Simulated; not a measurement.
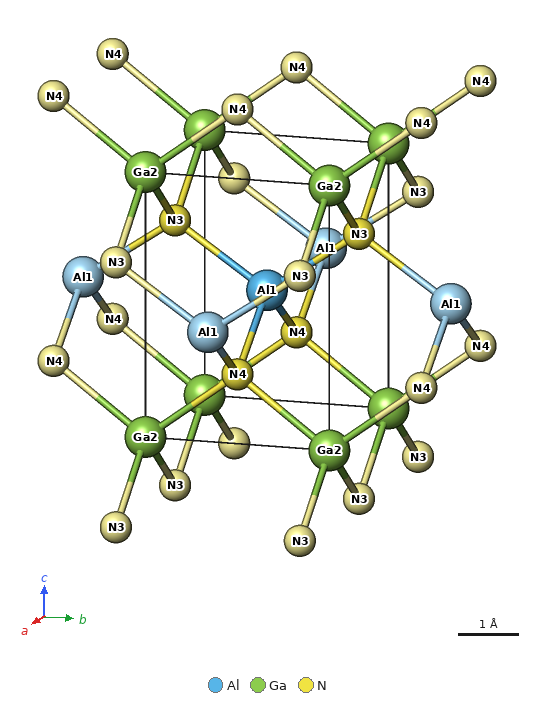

Fig. 1: The input geometry of run 1 (ball-and-stick view of the cell of the calculation, seen slightly off an axis; neighbours outside the cell are drawn fainter; atoms are numbered from 1 in the order of the input). Near neighbours in the crystal (not all of them lie inside the picture): Al has 4 N at 1.97 Å; Ga has 4 N at 2.03 Å; N has 2 Al at 1.97 Å and 2 Ga at 2.03 Å.

**What a change does: geometry relaxation on AlGaN₂**

System: AlGaN₂ (P-4m2, 4 atoms in the cell).
Method of run 1: DFT PBE, scalar-relativistic, plane waves, PAW, no spin polarisation.

The structure derives from a Materials Project entry. Text and figures count atoms from 1; the logs count them from 0 in places.

### Input, run 1
```yaml
crystal:
  lattice:
    - [3.2705457115, 0.0, 0.0]
    - [0.0, 3.2705457115, 0.0]
    - [0.0, 0.0, 4.607211452]
  atoms:
    - { symbol: Al, position: [0.5, 0.5, 0.5] }
    - { symbol: Ga, position: [0.0, 0.0, 0.0] }
    - { symbol: "N", position: [0.5, 0.0, 0.7382749166] }
    - { symbol: "N", position: [0.0, 0.5, 0.2617250834] }
basis:
  ecutwfc: 420
kpoints:
  mp_grid: { grid: [8, 8, 6] }
hamiltonian:
  xc: pbe
scf:
  occupations: { method: gaussian, width: 0.02 }
output:
  forces: true
  stress: true
  eigenvalues: true
relax:
  adjacent_minimum: "off"
  f_tol: 0.01
  max_steps: 30
  cell: { stress_tol: 0.1, fix: [volume] }
```

Command:
```bash
dft run input.yaml --threads 1 --pin off --max-ram 2560MiB --backend cpu --events-out ev --progress --plain --runs-dir out
```

Hardware: 1 thread of Arm Neoverse V2, 24 GiB of memory available, shared host.

### Output, shortened to warnings, some set-up lines, iterations and results (run 1)
```
Basis set: ecut = 420 eV, 999 PW (Γ), exchange–correlation on 48×48×64 points (8 copies of the dense FFT grid, shifted against one another)
Symmetry: 8 space group operations
k-points: 60 of 384 (time reversal used)
Initial density: superposition of atomic densities (neutral atoms: chi_scale 0, normalization atom), corrected by the library's trained network
[...]
SCF iter   1: F=—  HF=-5091.893444 eV  |F-HF|=—  |Δ(HF+E_count)|=         —  Δρ=1.08e-3  dr2=4.92e-4  ethr=1.77e-3  ⟨swp⟩=6.0  Hψ=5186  notcnv=0
SCF iter   2: F=—  HF=-5091.893993 eV  |F-HF|=—  |Δ(HF+E_count)|=   5.49e-4  Δρ=4.57e-4  dr2=4.05e-5  ethr=1.89e-6  ⟨swp⟩=2.1  Hψ=2330  notcnv=0
SCF iter   3: F=—  HF=-5091.894130 eV  |F-HF|=—  |Δ(HF+E_count)|=   1.36e-4  Δρ=1.28e-4  dr2=3.13e-6  ethr=1.56e-7  ⟨swp⟩=2.1  Hψ=1471  notcnv=0
SCF iter   4: F=—  HF=-5091.894140 eV  |F-HF|=—  |Δ(HF+E_count)|=   9.83e-6  Δρ=3.91e-5  dr2=1.86e-7  ethr=1.20e-8  ⟨swp⟩=2.0  Hψ=1697  notcnv=0
SCF iter   5: F=-5091.894141 eV  HF=-5091.894141 eV  |F-HF|=1.07e-8  |Δ(HF+E_count)|=   1.04e-6  Δρ=1.33e-5  dr2=3.68e-8  ethr=7.16e-10  ⟨swp⟩=2.0  Hψ=1800  notcnv=0
[... 15 lines ...]
SCF iter   5: F=-5091.894176 eV  HF=-5091.894176 eV  |F-HF|=0.00e0  |Δ(HF+E_count)|=  3.64e-12  Δρ=2.58e-8  dr2=1.29e-13  ethr=1.00e-12  ⟨swp⟩=1.0  Hψ=1020  notcnv=0
SCF iter   6: F=-5091.894176 eV  HF=-5091.894176 eV  |F-HF|=9.09e-13  |Δ(HF+E_count)|=  9.09e-13  Δρ=1.11e-8  dr2=2.35e-14  ethr=1.00e-12  ⟨swp⟩=1.0  Hψ=1020  notcnv=0
SCF iter   7: F=-5091.894176 eV  HF=-5091.894176 eV  |F-HF|=0.00e0  |Δ(HF+E_count)|=  9.09e-13  Δρ=3.47e-9  dr2=3.04e-15  ethr=1.00e-12  ⟨swp⟩=1.9  Hψ=2410  notcnv=0
SCF 3 converged in 7 iterations: F = -5091.894176 eV  dr2 = 3.04e-15
relax step   3: F+E_penalty+E_count = -5091.89417566 eV  Δ(F+E_penalty+E_count) = +5.081e-6 eV  max|allowed force component| = 8.342e-3 eV/Å  Δτ_max = 0.0000 Å  P = -14.244 …
basis re-selected at this cell: Δ(F+E_penalty+E_count) = +5.081e-6 eV, ΔP = -0.000 GPa vs the last step (what re-selecting the basis moved, of the pressure what is left beyond the Pulay correction that the steps carried, after the strain that the cell walked since its last selection, with what the …
SCF converged after 7 iterations
Free energy (F): -5091.894176 eV
Harris-Foulkes:  -5091.894176 eV  (|F-HF|=0.00e0)
Internal energy: -5091.894176 eV  (E = F + TS)
E sigma→0 (E₀):  -5091.894176 eV
Fermi energy:    7.914972 eV
--- Per-component energies (eV) ---
  E_band       = -32.810592
  E_kinetic    = 396.837984
  E_local      = -2560.566574  (includes V_loc(G=0)·N_el)
  E_nonlocal   = 528.584064
  E_hartree    = 1150.351776
  E_xc         = -227.414174
  E_vxc        = -237.852863  (∫ρ·V_xc dr)
  E_paw        = -2714.905088  (= ΣΔE_a)
  E_vpaw       = -460.516802  (= ΣTr[D̂ρ^β])
  E_aug_tail   = 0.000048  (compensation charges beyond the density's cutoff)
  E_ewald      = -1664.782212
  E_smearing   = -0.000000  (= −TS)
  E_closure    = 0.000000  (closes the sum)
  Σ components = -5091.894176   (vs F -5091.894176, Δ=0.00e0)
--- Forces (eV/Å), atoms counted from 1 ---
  atom   1  Al    -0.00000000    -0.00000000     0.00000000
  atom   2  Ga    -0.00000000    -0.00000000     0.00000000
  atom   3  N      0.00000000     0.00000000    -0.00834182
  atom   4  N      0.00000000     0.00000000     0.00834182
  max |Σ_I F_I| component: 2.78e-17 eV/Å
--- Stress (GPa, compression-positive) ---
      -14.243094       0.000000      -0.000000
        0.000000     -14.243094      -0.000000
       -0.000000      -0.000000     -14.247175
  P = ⅓ Tr σ = -14.2445 GPa (-142.445 kbar)
--- Relaxed structure (2 steps of the walk, 2 accepted, 1 SCFs on fresh bases) ---
  F+E_penalty+E_count = -5091.89417566 eV   max|allowed force component| = 8.342e-3 eV/Å   (the final SCF, on the basis selected at the relaxed cell)
  cell:  # Å, volume = 49.2809 Å³
    - [3.269112258836184, 1.0737780678050431e-35, 6.872179633952276e-34]
    - [1.0737780678050431e-35, 3.269112258836184, 0.0]
    - [9.680826229829655e-34, 0.0, 4.611252712701217]
  atoms:
    - { symbol: Al, position: [0.5, 0.5, 0.5] }
    - { symbol: Ga, position: [4.416533464771379e-35, 6.402128551739251e-138, 0.0] }
[...]
```

For run 2 the input was changed thus:
```diff
+  mixing: { algorithm: anderson, beta: 0.05 }
```

Predict how the results change.

Both reach the same energy, so the change doesn't alter the result. The SCF takes 20 iterations over all geometry steps against 19.

### Output, shortened to warnings, some set-up lines, iterations and results (run 2)
```
Basis set: ecut = 420 eV, 999 PW (Γ), exchange–correlation on 48×48×64 points (8 copies of the dense FFT grid, shifted against one another)
Symmetry: 8 space group operations
k-points: 60 of 384 (time reversal used)
Initial density: superposition of atomic densities (neutral atoms: chi_scale 0, normalization atom), corrected by the library's trained network
[...]
SCF iter   1: F=—  HF=-5091.893444 eV  |F-HF|=—  |Δ(HF+E_count)|=         —  Δρ=1.08e-3  dr2=4.92e-4  ethr=1.77e-3  ⟨swp⟩=6.0  Hψ=5186  notcnv=0
SCF iter   2: F=—  HF=-5091.893875 eV  |F-HF|=—  |Δ(HF+E_count)|=   4.31e-4  Δρ=9.92e-4  dr2=3.61e-4  ethr=1.89e-6  ⟨swp⟩=2.0  Hψ=2224  notcnv=0  κ⁻¹=1.0e0(r=1)
SCF iter   3: F=—  HF=-5091.893918 eV  |F-HF|=—  |Δ(HF+E_count)|=   4.31e-5  Δρ=6.73e-4  dr2=1.13e-4  ethr=1.39e-6  ⟨swp⟩=1.1  Hψ=1067  notcnv=0  κ⁻¹=1.0e-2(r=2)
SCF iter   4: F=—  HF=-5091.893982 eV  |F-HF|=—  |Δ(HF+E_count)|=   6.31e-5  Δρ=4.76e-4  dr2=4.18e-5  ethr=4.35e-7  ⟨swp⟩=2.1  Hψ=1282  notcnv=0  κ⁻¹=1.0e-4(r=3)
SCF iter   5: F=—  HF=-5091.894125 eV  |F-HF|=—  |Δ(HF+E_count)|=   1.44e-4  Δρ=1.43e-4  dr2=3.37e-6  ethr=1.61e-7  ⟨swp⟩=2.0  Hψ=1602  notcnv=0  κ⁻¹=4.4e-6(r=4)
[... 16 lines ...]
SCF iter   3: F=—  HF=-5091.894176 eV  |F-HF|=—  |Δ(HF+E_count)|=   4.20e-9  Δρ=6.85e-6  dr2=6.93e-9  ethr=3.75e-11  ⟨swp⟩=1.0  Hψ=1020  notcnv=0  κ⁻¹=5.6e-2(r=2)
SCF iter   4: F=—  HF=-5091.894176 eV  |F-HF|=—  |Δ(HF+E_count)|=   1.26e-8  Δρ=1.81e-6  dr2=7.08e-10  ethr=2.67e-11  ⟨swp⟩=2.0  Hψ=1741  notcnv=0  κ⁻¹=1.1e-5(r=3)
SCF iter   5: F=-5091.894176 eV  HF=-5091.894176 eV  |F-HF|=3.00e-11  |Δ(HF+E_count)|=  5.39e-10  Δρ=5.91e-7  dr2=1.01e-10  ethr=1.00e-12  ⟨swp⟩=2.5  Hψ=3949  notcnv=0
SCF 3 converged in 5 iterations: F = -5091.894176 eV  dr2 = 1.01e-10
relax step   3: F+E_penalty+E_count = -5091.89417563 eV  Δ(F+E_penalty+E_count) = +5.079e-6 eV  max|allowed force component| = 8.378e-3 eV/Å  Δτ_max = 0.0000 Å  P = -14.244 …
basis re-selected at this cell: Δ(F+E_penalty+E_count) = +5.079e-6 eV, ΔP = -0.000 GPa vs the last step (what re-selecting the basis moved, of the pressure what is left beyond the Pulay correction that the steps carried, after the strain that the cell walked since its last selection, with what the …
SCF converged after 5 iterations
Stability not checked: this state was not tested for a lower state beside it, because the mixer in use, unlike msr1, does not test its closes by its own steps (another_mixer; see scf.mixing.algorithm and scf.lower_state_search)
Free energy (F): -5091.894176 eV
Harris-Foulkes:  -5091.894176 eV  (|F-HF|=3.00e-11)
Internal energy: -5091.894176 eV  (E = F + TS)
E sigma→0 (E₀):  -5091.894176 eV
Fermi energy:    7.914972 eV
--- Per-component energies (eV) ---
  E_band       = -32.810741
  E_kinetic    = 396.837981
  E_local      = -2560.568041  (includes V_loc(G=0)·N_el)
  E_nonlocal   = 528.584052
  E_hartree    = 1150.352597
  E_xc         = -227.414172
  E_vxc        = -237.852861  (∫ρ·V_xc dr)
  E_paw        = -2714.905045  (= ΣΔE_a)
  E_vpaw       = -460.516810  (= ΣTr[D̂ρ^β])
  E_aug_tail   = 0.000048  (compensation charges beyond the density's cutoff)
  E_ewald      = -1664.781595
  E_smearing   = -0.000000  (= −TS)
  E_closure    = -0.000000  (closes the sum)
  Σ components = -5091.894176   (vs F -5091.894176, Δ=0.00e0)
--- Forces (eV/Å), atoms counted from 1 ---
  atom   1  Al    -0.00000000     0.00000000     0.00000000
  atom   2  Ga    -0.00000000     0.00000000     0.00000000
  atom   3  N      0.00000000     0.00000000    -0.00837803
  atom   4  N      0.00000000     0.00000000     0.00837803
  max |Σ_I F_I| component: 5.55e-17 eV/Å
--- Stress (GPa, compression-positive) ---
      -14.243079       0.000000      -0.000000
        0.000000     -14.243079       0.000000
       -0.000000      -0.000000     -14.247250
  P = ⅓ Tr σ = -14.2445 GPa (-142.445 kbar)
--- Relaxed structure (2 steps of the walk, 2 accepted, 1 SCFs on fresh bases) ---
  F+E_penalty+E_count = -5091.89417563 eV   max|allowed force component| = 8.378e-3 eV/Å   (the final SCF, on the basis selected at the relaxed cell)
  cell:  # Å, volume = 49.2809 Å³
    - [3.2691115840558256, 0.0, 6.872179633952276e-34]
    - [0.0, 3.2691115840558256, 0.0]
    - [9.680826229829655e-34, 0.0, 4.611254616327324]
  atoms:
[...]
```

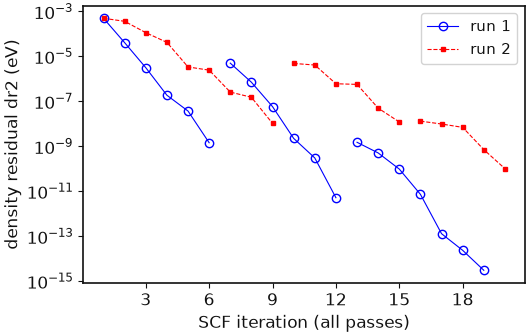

Fig. 2: Convergence of the two runs: density residual dr2 against the SCF iteration. A break in a curve parts two SCF passes. Run 1 takes 19 iterations in all, and run 2 takes 20.

### The two runs side by side

| quantity | run 1 | run 2 |
| --- | --- | --- |
| outcome | converged | converged |
| free energy per atom (eV) | −1272.9735 | −1272.9735 |
| gap on the mesh (eV) | 1.97 | 1.97 |
| pressure (GPa) | −14.24 | −14.24 |
| largest force (eV/Å) | 0.008 | 0.008 |
| SCF iterations | 19 | 20 |
| irreducible k-points | 60 | 60 |
| wall time (shared host) | 13 s | 14 s |

For both runs: The cell is under a tension of 14.2 GPa at this level, so it is not at its equilibrium volume.
